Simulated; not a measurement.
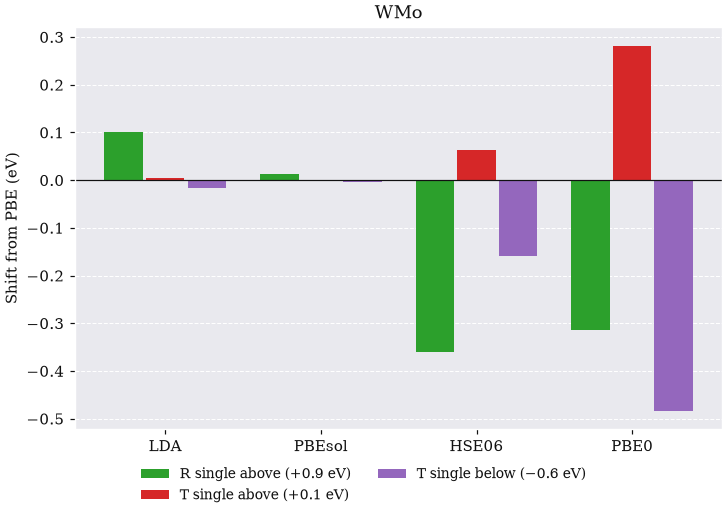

Levels near the Fermi level of WMo, space group Cmmm (No. 65), 2 atoms in the primitive cell (a = 2.74 Å, b = 2.74 Å, c = 4.49 Å, α = 90.00°, β = 90.00°, γ = 109.49°), a metal, by five methods on one cell, as shifts from PBE. Each level is counted from the Fermi level of its run and named by k point, degeneracy (spin aside) and side; the legend gives its PBE energy. In reduced coordinates of the cell that was run, R is (0, 0.5, 0.5) and T is (−0.5, 0.5, 0.5).

Which method departs most from PBE, and how?

Answer. PBE0: it moves R single above by −0.31 eV, T single above by +0.28 eV and T single below by −0.48 eV. Exact exchange pushes filled levels down from the Fermi level and so widens the occupied bands.

```csv
method,R single above (eV),T single above (eV),T single below (eV)
LDA,1.02,0.12,−0.58
PBE,0.92,0.12,−0.56
PBEsol,0.93,0.12,−0.57
HSE06,0.56,0.18,−0.72
PBE0,0.60,0.40,−1.05
```

Settings. LDA: built-in PAW, 10×10×6 k mesh, 420 eV cutoff, Fermi-Dirac smearing of 0.05 eV. PBE: built-in PAW, 10×10×6 k mesh, 420 eV cutoff, Fermi-Dirac smearing of 0.05 eV. PBEsol: built-in PAW, 10×10×6 k mesh, 420 eV cutoff, Fermi-Dirac smearing of 0.05 eV. HSE06: built-in PAW, 6×6×4 k mesh, 420 eV cutoff, Fermi-Dirac smearing of 0.05 eV. PBE0: built-in PAW, 6×6×4 k mesh, 420 eV cutoff, Fermi-Dirac smearing of 0.05 eV. No run carries moments or holds spin-orbit coupling.

Spin-orbit coupling is left out, which matters for W. The cell comes from a database of computed structures, and whether it is the stable form of this composition wasn't checked. LDA, PBEsol, HSE06 and PBE0: the PAW data sets were made with another functional. HSE06 and PBE0: the k mesh is coarse, so the values aren't converged, least of all with exact exchange. PBE0: unscreened exact exchange wrongly thins out the states at the Fermi level of a metal. The meshes or smearings differ, which moves the Fermi levels by some hundredths of an eV or more.

Wall times with 2 atoms in the input: PBE single point, 1.9 s on 2 threads; PBEsol single point, 2.9 s on one thread; LDA single point, 4.2 s on one thread; HSE06 single point, 19 s on one NVIDIA H100 GPU, with 2 threads; PBE0 single point, 39 s on 2 threads. They ran on 1 to 2 threads of various AMD EPYC, Arm Neoverse and Intel Xeon processors, plus one NVIDIA H100 GPU for one of the runs. Launch command of the longest: `dft run input.yaml --threads 2 --pin off --max-ram 5632MiB --backend cpu --events-out ev --progress --plain --runs-dir out`. This isn't a like-for-like benchmark. The hosts were shared with other jobs. The program was a development build.
